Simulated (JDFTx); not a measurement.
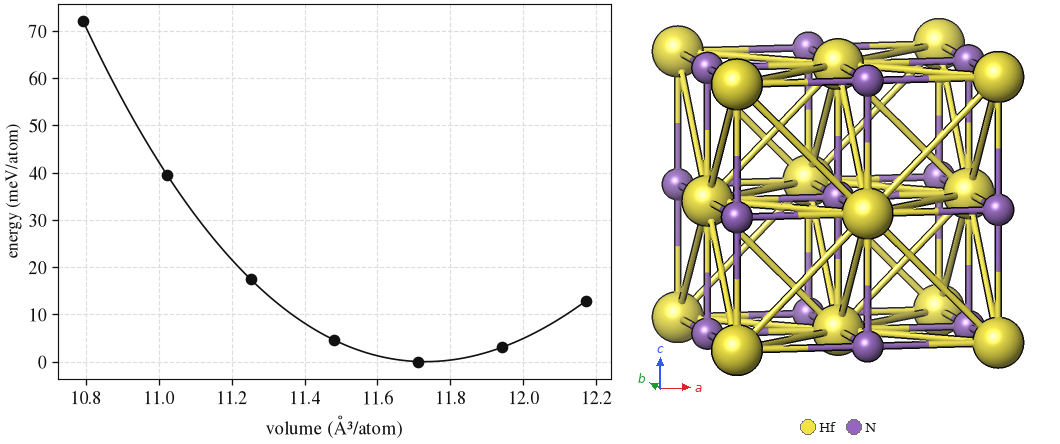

The figure shows the energy against volume for HfN, space group Fm-3m (No. 225). The conventional cell is drawn beside the plot.

Structure:
```yaml
crystal:
  lattice:
    - [0.00000, 2.25600, 2.25600]
    - [2.25600, 0.00000, 2.25600]
    - [2.25600, 2.25600, 0.00000]
  atoms:
    - { symbol: Hf, position: [0.00000, 0.00000, 0.00000] }
    - { symbol: N, position: [0.50000, 0.50000, 0.50000] }
```

How it was computed, with JDFTx 1.7.0 (patched build): plane-wave DFT, no spin polarisation; energies at scaled volumes of the given cell, shape and fractions fixed, counted from the fit's minimum, third-order Birch-Murnaghan fit. Level: PBE.

k mesh 10×10×10; occupations Fermi–Dirac; smearing width 0.05 eV; potentials PseudoDojo SR PBE 0.5 standard; wave cutoff 1143 eV; density cutoff 9143 eV.

This calculation gives: equilibrium volume 11.73 Å³/atom and bulk modulus 266 GPa.

Now Hf is replaced by Y on all its sites, which gives YN in the same structure. The second calculation uses k mesh 9×9×9. What happens?

The equilibrium volume rises from 11.73 to 14.76 Å³/atom (+26 %) and the bulk modulus falls from 266 to 159 GPa (−40 %).

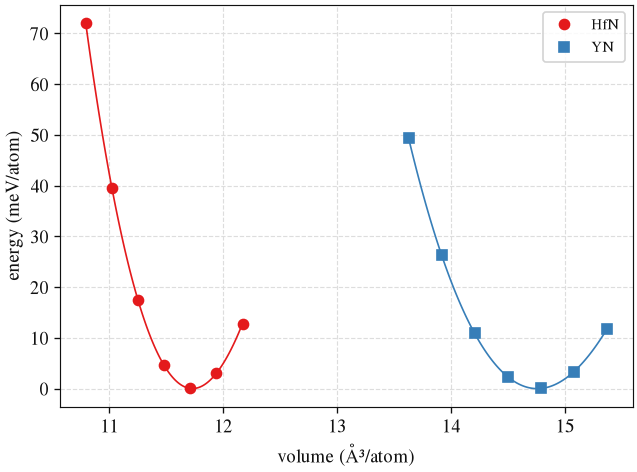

The two results together.

For YN, limits of the calculation: empty levels loose; forces may be off by hundredths of eV/Å.

V0 and the bulk modulus come from third-order Birch–Murnaghan fits.
